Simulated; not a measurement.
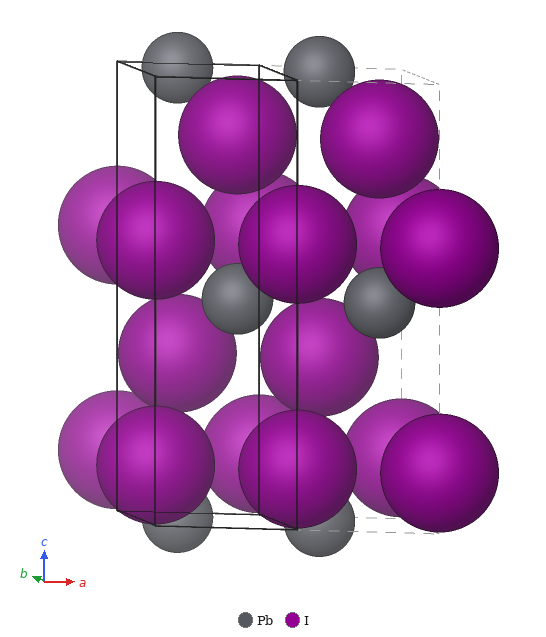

Drawn in the space-filling manner and seen slightly off an axis. The solid frame is a single conventional unit cell within a 2×1×1 block. Cell: a = 4.548 Å, b = 4.548 Å, c = 13.995 Å, α = 90.00°, β = 90.00°, γ = 120.00°.

Its composition is PbI2. The structure has P6_3mc (No. 186) symmetry and a primitive hexagonal lattice. It has 6 atoms to the cell (2 Pb, 4 I). About every Pb there are six I in an octahedral arrangement at about 3.2 Å. Each I atom has three Pb in a trigonal pyramidal arrangement at about 3.2 Å around it.

The structure comes from a structure listed in the Materials Project. It is drawn as it came out of a relaxation with DFT, PBE-D4, plane waves, PAW.

Timing: the PBE-D4 relaxation behind this (6 atoms in its input) took 16 s of wall time on 2 threads of AMD EPYC 7R13 (Zen 3), with a peak memory of 0.7 GiB. The host was shared, so the time is rough. The program was a development build.
